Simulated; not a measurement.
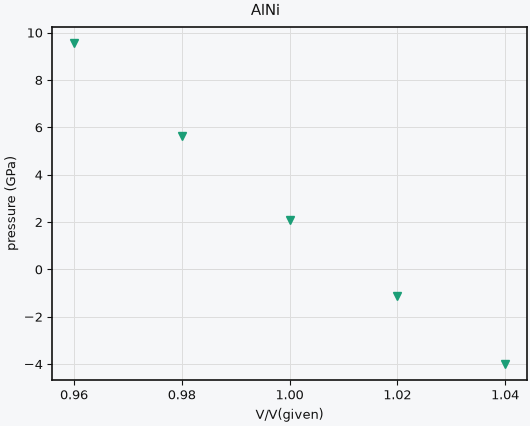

Calculation: periodic Kohn-Sham DFT of a crystal at fixed atoms, scaled to the stated factor times the given cell; pressure positive in compression. Level: PBE, collinear spin. The state reached is without moments.

- method: frozen-core PAW
- relativity: scalar
- k mesh: 14×14×14
- occupations: Fermi–Dirac
- smearing width: 0.03 eV
- wave cutoff: 420 eV
- PAW set: soft_2

Cell as given: a = 2.881 Å, b = 2.881 Å, c = 2.881 Å, α = 90.00°, β = 90.00°, γ = 90.00°; 2 atoms.

**Figure.** Pressure against V/V(given) for AlNi, space group Pm-3m (No. 221).

V(given) is 11.96 Å³/atom.

The pressure falls from 9.6 GPa at V/V(given) 0.96 to −4.0 GPa at 1.04, and changes sign near 1.01. The volume at zero pressure from a fit of the pressures is 12.1 Å³/atom. The bulk modulus from that fit is 160 GPa.

Note: the moment on Ni can depend on the start.

Time and hardware: 5 timed runs behind this (inputs of 2 atoms) took 4.8 to 16 s of wall time each (median 5.2 s), on one thread (processor not recorded). The program was a development build.
